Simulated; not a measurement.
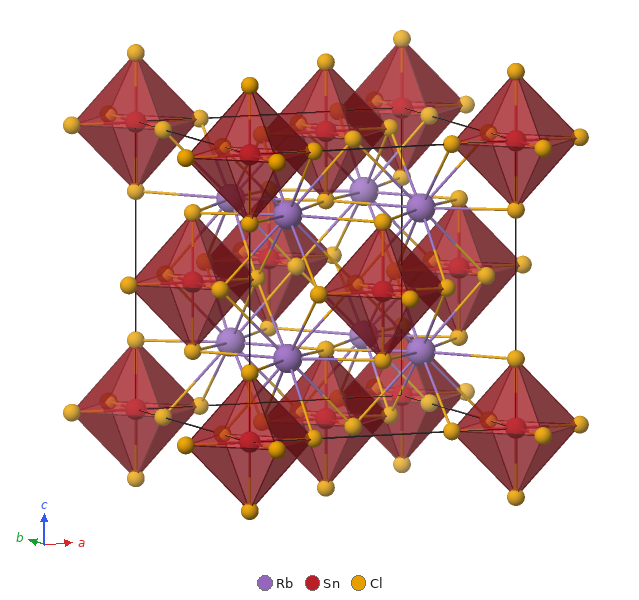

The structure above is drawn in polyhedral style and viewed slightly off an axis. The wireframe shows the conventional unit cell. A few atoms beyond the faces are included.

Rb₂SnCl₆, space group Fm-3m (No. 225), a = 10.187 Å, b = 10.187 Å, c = 10.187 Å, α = 90.00°, β = 90.00°, γ = 90.00°. The initial geometry was a structure as deposited in the Crystallography Open Database. Earlier steps of the study may have refined or changed the cell and positions. The program was used for an electronic-structure calculation on it.

This one geometry was computed with an electronic-structure code (DFT, plane waves, PAW) at five levels of theory: PBE0, PBE with spin-orbit coupling, PBE, r2SCAN and HSE06. It was relaxed beforehand with r2SCAN.

**How does the band gap change with the level of theory?**

PBE with spin-orbit coupling: a gap of 2.56 eV, direct; PBE: a gap of 2.58 eV, direct; r2SCAN: a gap of 3.05 eV, direct; HSE06: a gap of 3.89 eV, direct; PBE0: a gap of 4.63 eV, direct.

**Collect the results in a table.**

| level | cutoff (eV) | k-mesh of the run's cell | gap (eV) | pressure (GPa) |
| --- | --- | --- | --- | --- |
| PBE0 | 420 | 4×4×4 | 4.63 | 0.2 |
| PBE with spin-orbit coupling | 420 | 4×4×4 | 2.56 | 1.4 |
| PBE | 420 | 4×4×4 | 2.58 | 1.4 |
| r2SCAN | 500 | 4×4×4 | 3.05 | 0.0 |
| HSE06 | 420 | 4×4×4 | 3.89 | 0.2 |

Gaps are taken on the k-mesh or band path of each run.

Cost: 5 timed runs behind this (inputs of 9 atoms) took 7.3 to 90 s of wall time each (median 13 s), on 2 threads of AMD EPYC 7R13 (Zen 3), plus one NVIDIA H100 GPU for 3 of the runs. Among them: PBE band structure, 7.3 s on 2 threads; HSE06 single point, 90 s on one NVIDIA H100 GPU, with 2 threads. Each time covers all that its run computed. The hosts were shared with other jobs. The program was a development build.
